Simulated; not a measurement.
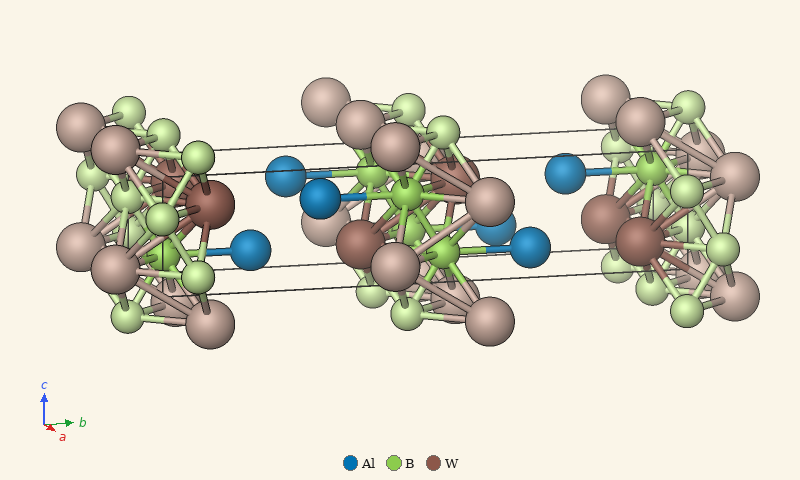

Structure drawing (ball-and-stick), viewed slightly off an axis. The edges of the conventional unit cell are marked. Bonded atoms from the next cells complete the picture, in fainter colours.

AlBW, space group Cmcm (No. 63), a = 3.220 Å, b = 13.995 Å, c = 3.122 Å, α = 90.00°, β = 90.00°, γ = 90.00°. Provenance: a structure as deposited in the Crystallography Open Database. Earlier steps of the study may have refined or changed the cell and positions. The program was used for an electronic-structure calculation on it.

This one geometry was computed with an electronic-structure code (DFT, plane waves, PAW) at three levels of theory: PBE, PBEsol and r2SCAN.

Which level gives the highest pressure at this volume, and what does that say about its equilibrium volume?

Answer. Highest: PBE (0.0 GPa), which points to the largest equilibrium volume. Lowest, with the smallest volume: PBEsol (-5.1 GPa). Levels within 0.5 GPa of each other can't be told apart.

How does the band gap change with the level of theory?

Answer. All levels give a metal.

Collect the results in a table.

Answer.
| level | cutoff (eV) | k-mesh of the run's cell | gap (eV) | pressure (GPa) |
| --- | --- | --- | --- | --- |
| PBE | 420 | 12×12×12 | metal | 0.0 |
| PBEsol | 420 | 12×12×12 | metal | -5.1 |
| r2SCAN | 500 | 12×12×12 | metal | -4.0 |

Gaps are taken on the k-mesh, the band path or extra points of each run.

Wall times with 6 atoms in the input: PBE single point, 4.1 min; PBEsol single point, 4.1 min; r2SCAN single point, 6.3 min. They ran on one thread of AMD EPYC 7R43 (Zen 3). Launch command: `dft run input.yaml --threads 1 --pin off --max-ram 2560MiB --backend cpu --events-out ev --progress --plain --runs-dir out`. Each time covers all that its run computed. The hosts were shared, and the program was a development build.
